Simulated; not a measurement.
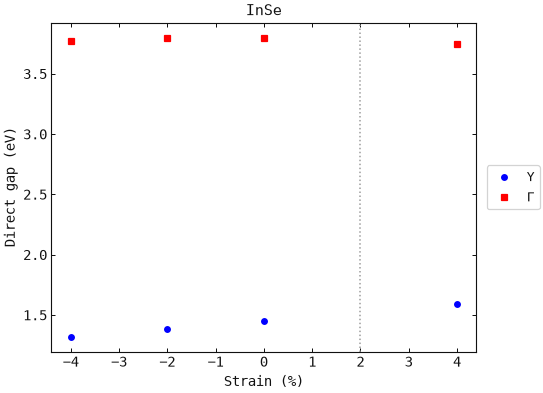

Direct gap at each named k point. One run is left out (dotted line).

System: InSe, space group C2/m, 4 atoms in the primitive cell; unstrained, a = 6.18 Å, b = 6.18 Å, c = 5.07 Å, α = 108.68°, β = 108.68°, γ = 38.85°. The cell is strained along z by the value listed, with the other lengths changed so as to keep the volume. The atoms keep their fractional positions. Computed with an electronic-structure code: PBEsol, all-electron LAPW, no spin polarisation, no spin-orbit coupling, 7×7×6 k mesh, Fermi-Dirac smearing of 0.05 eV.

| strain | Y (eV) | Γ (eV) | gap on the mesh (eV) |
| --- | --- | --- | --- |
| −4 % | 1.32 | 3.77 | 0.96 |
| −2 % | 1.38 | 3.80 | 1.03 |
| 0 % | 1.45 | 3.79 | 1.08 |
| +4 % | 1.59 | 3.75 | 1.10 |

What does the missing run, at +2 %, give?

Fits through the other points give 1.52 eV at Y (a straight line) and 3.78 eV at Γ (a parabola). The run itself gives 1.52 and 3.78 eV, within 0.01 eV of the estimates.

The smallest gap over all k points computed is 0.96, 1.03, 1.08, 1.09 and 1.10 eV in turn; it lies up to 0.49 eV under the lowest value plotted. Spin-orbit coupling is left out, which matters for In and Se. LDA, GGA and most meta-GGA functionals understate gaps. The cell comes from a database of computed structures, and whether it is the stable form of this composition wasn't checked.

Timing: 5 timed runs behind this (PBEsol band structure; inputs of 4 atoms) needed 47 to 51 s of wall time each (median 48 s), on 2 threads of Arm Neoverse V2. Launch command: `dft run input.yaml --threads 2 --pin off --max-ram 8192MiB --backend cpu --events-out ev --progress --plain --runs-dir out`. The hosts were shared with other jobs. The program was a development build.
